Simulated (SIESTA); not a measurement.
System: ZrO₂ (space group Fm-3m).

Computed with SIESTA 5.4.2: DFT in numerical atomic orbitals with pseudopotentials, no spin polarisation; energies at scaled volumes of the given cell, shape and fractions fixed, counted from the fit's minimum, third-order Birch-Murnaghan fit. All runs: no spin polarisation.

| setting | value |
| --- | --- |
| k mesh | 9×9×9 |
| occupations | Fermi–Dirac |
| smearing width | 0.05 eV |
| potentials | PseudoDojo 0.4 standard, converted to PSML, two zetas on semicore shells |

Predict the energy against volume, with one curve for each functional. The cases: PBEsol; PBE.

The fitted equilibrium volumes, smallest first, are PBEsol 11.080, PBE 11.422 Å³/atom. The fitted bulk moduli, smallest first, are PBE 234.7, PBEsol 249.9 GPa.

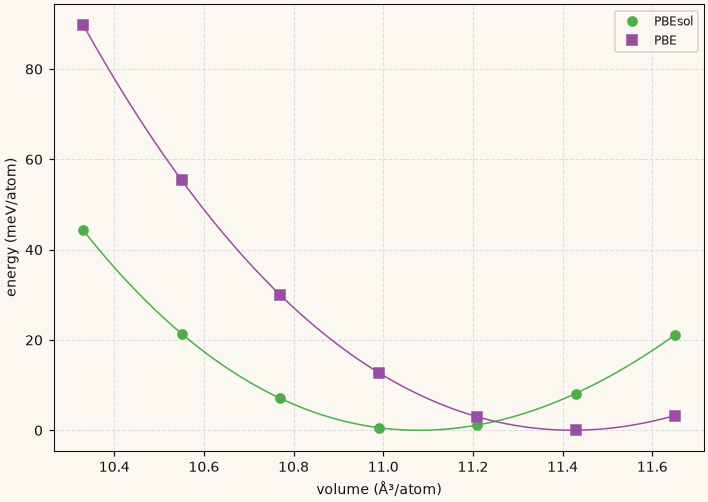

Caveats: mulliken charges mean little with such far-reaching orbitals.

Time and hardware: 16 timed runs behind this (inputs of 3 atoms) took 59 s to 12 min of wall time each (median 95 s), on one thread of AMD EPYC 7R43 (Zen 3) or Arm Neoverse V1. The hosts were shared with other jobs, which can slow a run.
